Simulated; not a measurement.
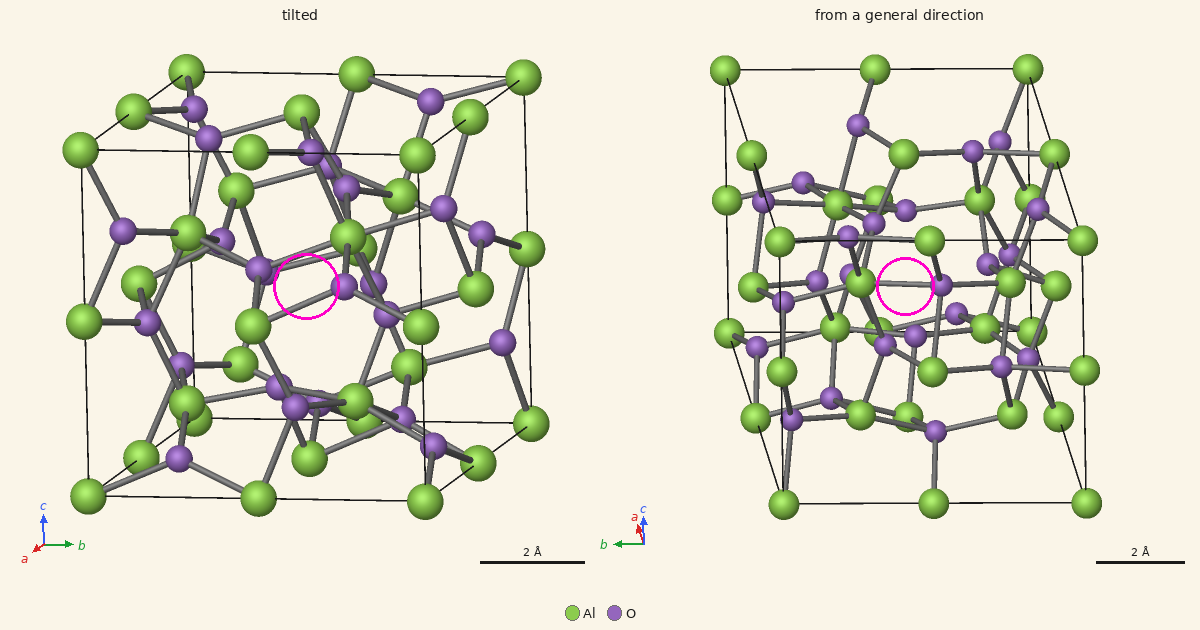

Drawn in the ball-and-stick manner and seen slightly off an axis and from a general direction. Thin lines show the supercell, with boundary atoms drawn in all their periodic places. The host is Al₂O₃, in a cell of 40 sites, and the cell carries a charge of -1. A ring marks the defect's site.

**Spot the defect.**

An aluminium vacancy. Around the empty site lie six O at about 2.0 to 2.1 Å.

Computed with DFT PBEsol, scalar-relativistic, plane waves, PAW. Settings: a 420 eV plane-wave basis, a 2×2×2 sampling of the Brillouin zone, Gaussian smearing of 0.01 eV, collinear spins.

**Does a spin moment come with the defect?**

Yes, a net moment of 2.0 μB per cell in this solution.

The atoms were relaxed in the host's cell with DFT PBEsol, scalar-relativistic, plane waves, PAW.

Run time: the PBEsol relaxation behind this (39 atoms in its input) took 50 s (wall time) on 4 threads of Arm Neoverse V2, with a peak memory of 0.9 GiB. The machine was shared with other jobs. The program was a development build.
